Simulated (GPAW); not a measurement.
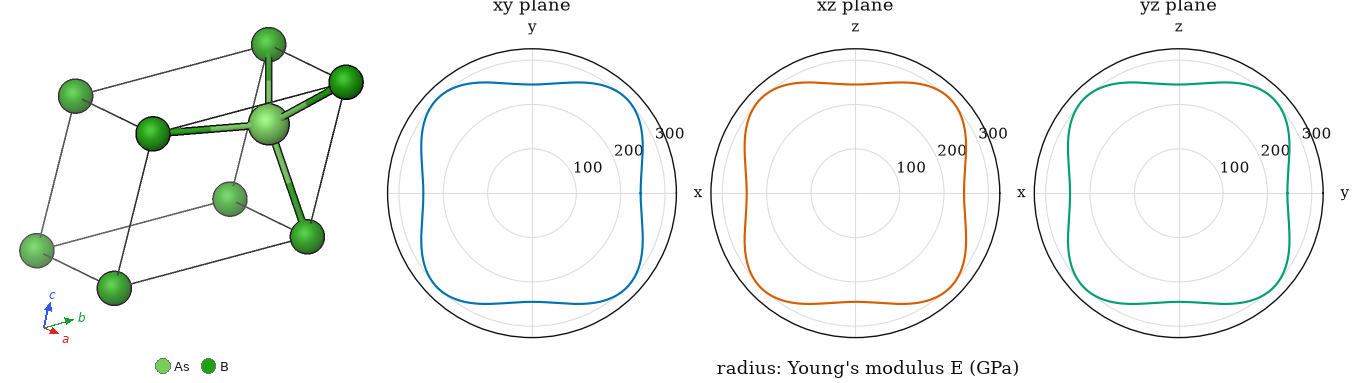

The picture above shows the Young's modulus as a function of direction in the xy, xz and yz planes for BAs, space group F-43m (No. 216). The cell is drawn beside the plot.

Structure:
```
CELL_PARAMETERS angstrom
0.00000 2.39393 2.39393
2.39393 0.00000 2.39393
2.39393 2.39393 0.00000
ATOMIC_POSITIONS crystal
As 0.75000 0.75000 0.75000
B 0.00000 0.00000 0.00000
```

How it was computed, with GPAW 26.7.0: PAW DFT in plane waves, on a grid or in atomic orbitals, no spin polarisation; elastic constants in Voigt order on the axes of the given cell. Level: PBE with D3.

- k mesh: 10×10×10
- occupations: Fermi–Dirac
- smearing width: 0.05 eV
- potentials: GPAW PAW data sets (gpaw data 1.2.1)
- wave cutoff: 800 eV
- read at: relaxed cell
- program settings: basis pw, grid held yes

The cell shown is the relaxed one, at which the result was read.

This calculation gives: bulk modulus 135.5 GPa, shear modulus 128.0 GPa, least Young's modulus over all directions 245.0 GPa and largest 326.6 GPa.

Now the level changes from PBE with D3 to PBE with D3M(BJ), and the cell is that level's own (13.07 against 13.72 Å³/atom). How do these quantities change?

The bulk modulus rises from 135.5 to 151.9 GPa (+12 %), the shear modulus rises from 128.0 to 137.5 GPa (+7.4 %), the least Young's modulus over all directions rises from 245.0 to 259.3 GPa (+5.8 %) and the largest rises from 326.6 to 360.2 GPa (+10 %).

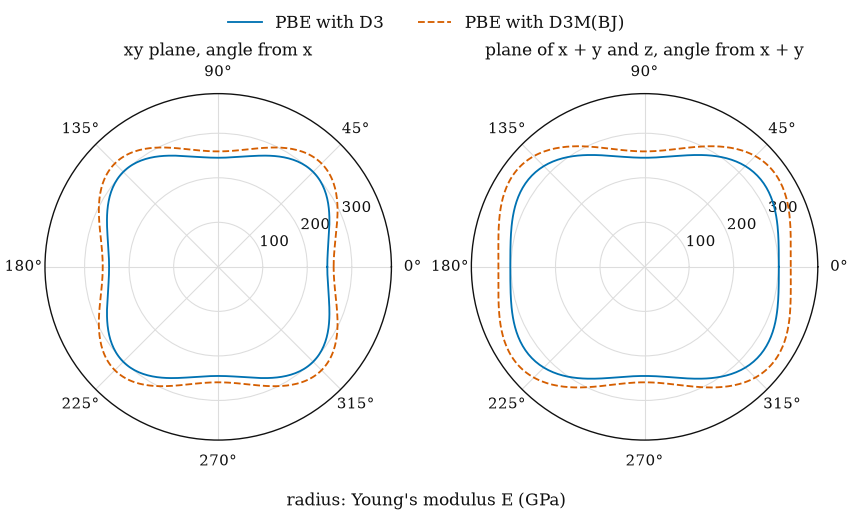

The two results together.

Time and hardware: of two timed runs behind this (inputs of 2 atoms), the shorter took 6.3 min of wall time and the longer 6.4 min, on one thread of Arm Neoverse V1. For example: PBE+D3 elastic-constant run, 6.3 min. The hosts were shared with other jobs.
